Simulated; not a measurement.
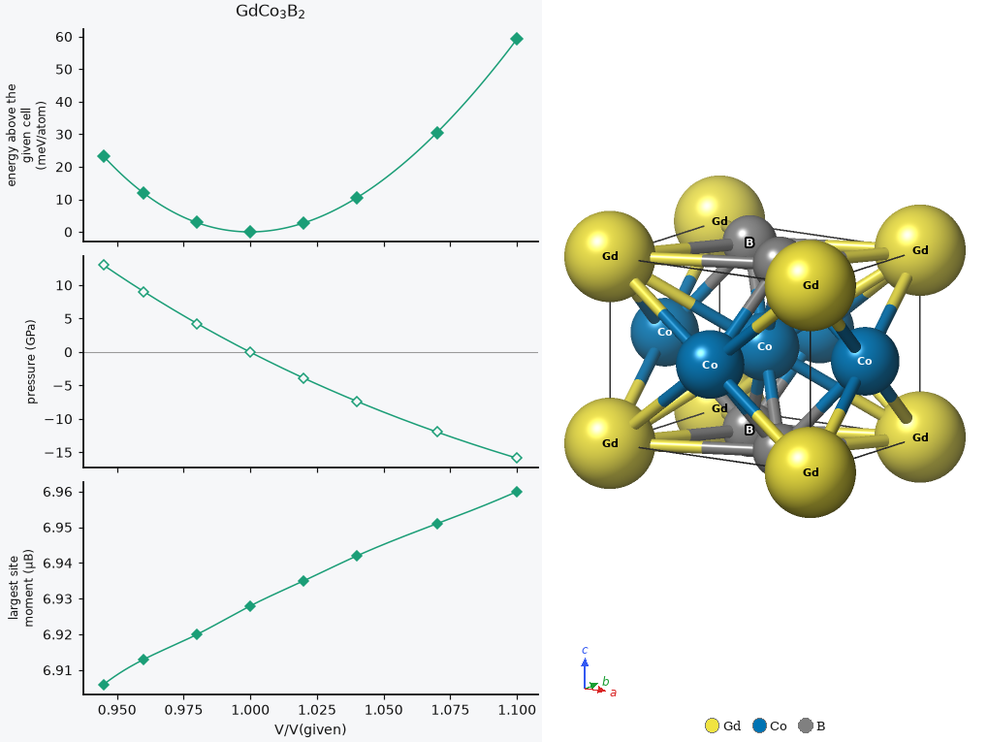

The figure shows the energy above the given cell, pressure and largest site moment against V/V(given) for GdCo₃B₂, space group P6/mmm (No. 191). The conventional cell is drawn beside the plot.

Cell as given: a = 5.029 Å, b = 5.029 Å, c = 3.008 Å, α = 90.00°, β = 90.00°, γ = 120.00°; 6 atoms.

Computed with an electronic-structure code: plane-wave density functional theory, PAW datasets, Gaussian smearing 0.05 eV: equation of state, the given cell scaled in volume with shape and atoms relaxed at each volume; third-order Birch-Murnaghan fit. Level: PBE, collinear spin. The state reached is ferromagnetic.

- PAW set: soft_2
- wave cutoff: 420 eV
- k mesh: 6×6×10
- symmetry use: detected

V(given) is 10.98 Å³/atom.

### What equilibrium volume and bulk modulus follow from the curve?

A third-order Birch–Murnaghan fit gives V0 = 10.98 Å³/atom, B0 = 204 GPa and B′ = 4.3.

### What does the pressure do across the range?

It falls from 13.0 GPa at V/V(given) 0.945 to −15.9 GPa at 1.100, and changes sign near 1.000.

### What does the largest site moment do across the range?

It rises from 6.906 μB at V/V(given) 0.945 to 6.960 μB at 1.100.

### Is there a gap?

No, the levels on the k mesh show a metal at every point.

Limits of the calculation: not tested for a lower state.

Run times: 8 of the runs behind this (inputs of 6 atoms) took 10 to 25 s of wall time each (median 12 s), on 4 threads of Intel Xeon Gold 6455B (Sapphire Rapids). Launch command: `dft run input.yaml --threads 4 --pin off --max-ram 8192MiB --backend cpu --events-out ev --progress --plain --runs-dir out`. The hosts were shared, and the program was a development build.
